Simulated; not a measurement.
TiRu

```
CELL_PARAMETERS angstrom
3.12715 0.00000 0.00000
0.00000 3.12715 0.00000
0.00000 0.00000 3.12715
ATOMIC_POSITIONS crystal
Ti 0.50000 0.50000 0.50000
Ru 0.00000 0.00000 0.00000
```

Space group Pm-3m; computed pressure about −16 GPa in this cell; computed without spin polarisation.

The calculation used DFT, PBEsol, PAW with the program's default frozen-core files, scalar-relativistic.

Question: What can the converged valence pseudo-density and electron localisation function tell about the bonding?

Answer: Ti–Ru (2.71 Å): ρ is about 0.32 e/Å³ halfway; the ELF is about 0.30 at the midpoint: no localised pair shows between them.

Question: Metal or insulator at this level of theory?

Answer: It has no gap at the Fermi level at this level of theory.

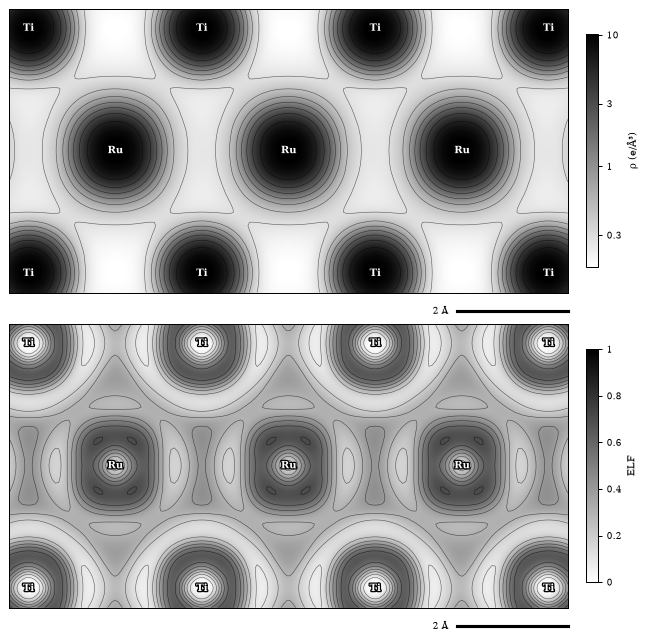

Computed valence pseudo-density and electron localisation function on the (101) plane of the conventional cell, in this order. 

In a PAW calculation such maps are meaningful between the atoms, not at the nuclei.

The run behind this (2 atoms in its input) needed 5.1 s (wall time) on one thread of Arm Neoverse V2, with a peak memory of 0.39 GiB. The command was `dft run input.yaml --threads 1 --pin off --max-ram 3072MiB --backend cpu --events-out ev --progress --plain --runs-dir out`. The host was shared with other jobs. The program was a development build.
